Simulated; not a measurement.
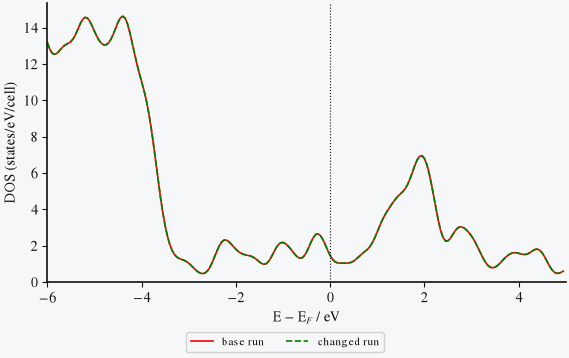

Densities of states of two runs on ScAg₄, space group I4/m (No. 87), 5 atoms in the cell, each from its own Fermi level, built from the levels of each run's k mesh with Gaussians 0.4 eV wide, which blur the band edges.

Base run: DFT with r2SCAN, PAW plane waves, no spin polarisation, 5×5×5 k mesh, 500 eV cutoff, Fermi-Dirac smearing of 0.1 eV.

The second run changes scf.initial_density.chi_scale from the default to 0.3 and scf.lower_state_search from the default to light.

> What do the changes do to the electronic structure?

Almost nothing at this scale: the two curves lie nearly on top of each other. Both runs have no gap on their mesh. The free energy is unchanged within 0.1 meV an atom.

Of two timed runs behind this (inputs of 5 atoms), the shorter needed 11 s of wall time and the longer 22 s, on one thread of Intel Xeon Platinum 8488C (Sapphire Rapids). The hosts were shared, so the times are rough. The program was a development build.
